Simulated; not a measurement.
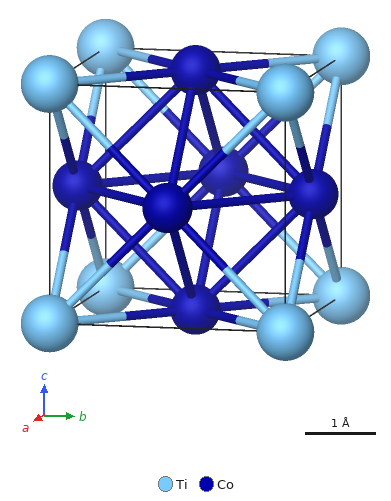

Lattice vibrations of crystalline TiCo$_{3}$, space group Pm-3m (No. 221), at the zone centre. Style: ball-and-stick. Shown: the cell of the calculation, slightly off an axis.

Method: DFT LDA, scalar-relativistic, plane waves, PAW. (plane-wave cutoff 420 eV; k-point mesh 12 × 12 × 12; occupations fermi dirac; smearing width 0.15 eV; no spin polarisation)

The frequencies depend somewhat on the k-mesh and the smearing.

### Which optical modes does it have, at what frequencies, and is it stable there?

The calculation's cell holds 4 atoms, so there are 9 optical modes, in 3 levels. The optical modes span 2T₁u + T₂u. No level is unstable.

```csv
level,symmetry,frequency (cm⁻¹),activity
1,T₁u,205,infrared-active
2,T₂u,230,silent
3,T₁u,298,infrared-active
```

The crystal is a metal, so free carriers screen the infrared response.

The displacement patterns (one member of each degenerate set):

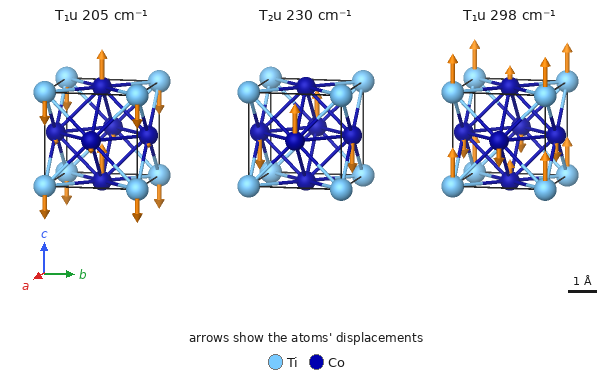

Limits of the set-up: an element that often carries a moment was run without spin polarisation.

Run time: the LDA phonon run behind this needed 59 min of wall time on 4 threads of Intel Xeon at 2.5 GHz (Skylake/Cascade Lake), with a peak memory of 7.4 GiB. Command: `dft run input.yaml --threads 4 --pin off --max-ram 12288MiB --backend cpu --events-out ev --progress --plain --runs-dir out`. The host was shared, so the time is rough. The program was a development build.
